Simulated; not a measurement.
SnO$_{2}$

```yaml
crystal:
  lattice:
    - [-6.36122, 6.69898, 0.00000]
    - [0.00000, 0.00000, 6.82804]
    - [6.49779, 0.12996, 0.00000]
  atoms:
    - { symbol: Sn, position: [0.50000, 0.00000, 0.00000] }
    - { symbol: Sn, position: [0.00000, 0.50000, 0.00000] }
    - { symbol: Sn, position: [0.50000, 0.00000, 0.50000] }
    - { symbol: Sn, position: [0.00000, 0.50000, 0.50000] }
    - { symbol: Sn, position: [0.00000, 0.00360, 0.25000] }
    - { symbol: Sn, position: [0.50000, 0.50360, 0.25000] }
    - { symbol: Sn, position: [0.50000, 0.49640, 0.75000] }
    - { symbol: Sn, position: [0.00000, 0.99640, 0.75000] }
    - { symbol: O, position: [0.50000, 0.30650, 0.49728] }
    - { symbol: O, position: [0.00000, 0.80650, 0.49728] }
    - { symbol: O, position: [0.50000, 0.30650, 0.00272] }
    - { symbol: O, position: [0.00000, 0.80650, 0.00272] }
    - { symbol: O, position: [0.80650, 0.49594, 0.05650] }
    - { symbol: O, position: [0.30650, 0.99594, 0.05650] }
    - { symbol: O, position: [0.19350, 0.49594, 0.44350] }
    - { symbol: O, position: [0.69350, 0.99594, 0.44351] }
    - { symbol: O, position: [0.30649, 0.00406, 0.55649] }
    - { symbol: O, position: [0.80650, 0.50406, 0.55649] }
    - { symbol: O, position: [0.00000, 0.19350, 0.99728] }
    - { symbol: O, position: [0.50000, 0.69350, 0.99728] }
    - { symbol: O, position: [0.69350, 0.00406, 0.94350] }
    - { symbol: O, position: [0.19350, 0.50406, 0.94350] }
    - { symbol: O, position: [0.00000, 0.19350, 0.50272] }
    - { symbol: O, position: [0.50000, 0.69350, 0.50272] }
```

Space group C2/c; a cell that goes back to a database of computed crystals (as listed there, or changed since), not necessarily the ambient phase.

Computed with Kohn-Sham DFT of a periodic cell, PBE, built-in PAW.

The density is the valence pseudo-density of a PAW calculation; it isn't the true density close to the nuclei.

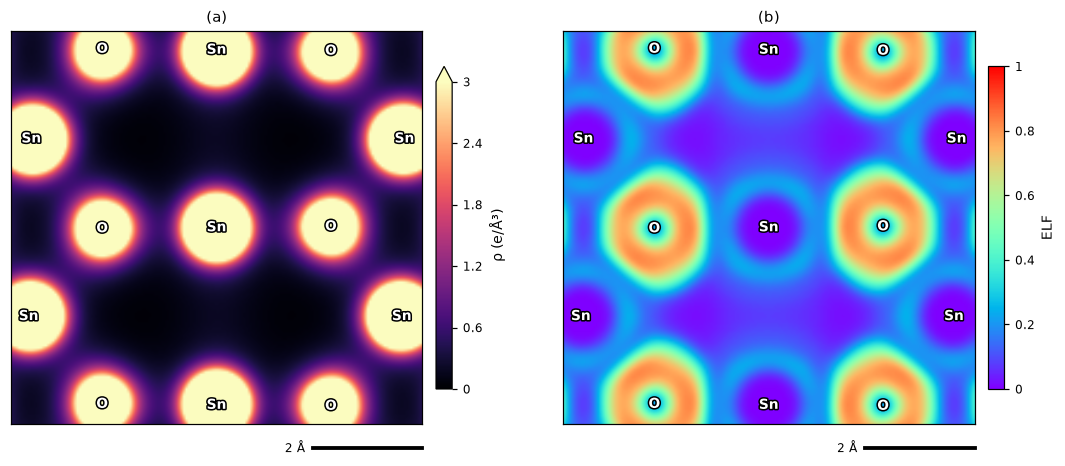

Figure 1. (a) valence charge density (pseudo); (b) electron localisation function on the (100) plane of the conventional cell.

Question: Read the bonding off the picture.

Answer:
- The plane passes through Sn and O nuclei.
- Sn–O (2.09 Å): ρ is about 0.62 e/Å³ halfway; the ELF peaks at about 0.80 in the valence shell of O, 0.6 Å from its nucleus, and is about 0.25 at the midpoint; no shared electron pair shows on this line.
- Between the atoms the lowest density in this plane is 0.04 e/Å³.

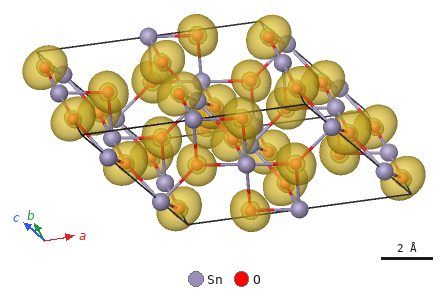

Figure 2. Isosurface of the electron localisation function at 0.7 (yellow), seen at an oblique angle. Only the valence region is drawn (cores and ρ < 0.01 e/Å³ removed). Sticks mark near contacts.

Question: Identify the bonds, lone pairs and shells in this picture.

Answer: The ELF exceeds this value in 16 regions wrapped around O (the valence shell of each), counted in one cell of 24 atoms. Any copies at cell faces, edges or corners count once.


Sn–O (2.05 Å): the ELF peaks at about 0.80 in the valence shell of O, 0.6 Å from its nucleus, and is about 0.25 at the midpoint: no shared electron pair shows on this line.

Question: Metal or insulator at this level of theory?

Answer: It is gapped, with a Kohn–Sham gap of 0.63 eV on the k-point mesh, an upper bound to the gap of this method.

Cost: the PBE single point behind this (12 atoms in its input) took 19 s of wall time on 4 threads of Intel Xeon at 2.5 GHz (Skylake/Cascade Lake), with a peak memory of 0.73 GiB. Command: `dft run input.yaml --threads 4 --pin off --max-ram 11264MiB --backend cpu --events-out ev --progress --plain --runs-dir out`. The host was shared with other jobs. The program was a development build.
